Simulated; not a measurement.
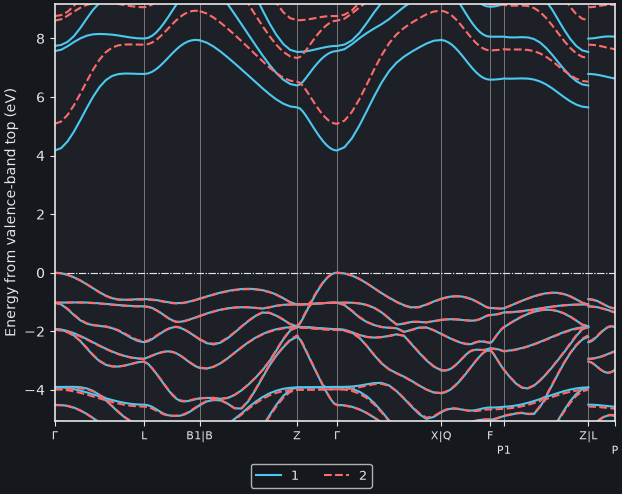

Band structures of Al2O3, space group R3m (No. 160), 5 atoms in the primitive cell (a = 3.002 Å, c = 17.300 Å (hexagonal axes)), by two methods on the same cell. Each is counted from its own valence-band top.

Q: Which curve is which? The methods: PBEsol, r2SCAN.

A: 1 is PBEsol; 2 is r2SCAN. PBEsol gives a gap of 4.17 eV along the path and r2SCAN gives a gap of 5.09 eV along the path.

Settings. PBEsol: built-in PAW, no spin polarisation, no spin-orbit coupling, 10×10×10 k mesh, 420 eV cutoff, Fermi-Dirac smearing of 0.05 eV. r2SCAN: built-in PAW, no spin polarisation, no spin-orbit coupling, 10×10×10 k mesh, 500 eV cutoff, Fermi-Dirac smearing of 0.05 eV.

In reduced coordinates of the cell that was run, L is (0.5, 0, 0), B1 is (0.5, 0.182, −0.182), B is (0.818, 0.5, 0.182), Z is (0.5, 0.5, 0.5), X is (0.341, 0, −0.341), Q is (0.659, 0.341, 0), F is (0.5, 0.5, 0), P1 is (0.659, 0.659, 0.182) and P is (0.818, 0.341, 0.341). Bands are joined in order of energy. The PAW data sets were made with another functional. LDA, GGA and most meta-GGA functionals understate gaps. The usual form of Al2O3 is corundum.

Wall times with 5 atoms in the input: PBEsol band structure, 9.9 s; r2SCAN band structure, 20 s. They ran on one thread of Intel Xeon at 2.3 GHz. The times give a sense of scale, and aren't a controlled comparison. The hosts were shared, so the times are rough. The program was a development build.
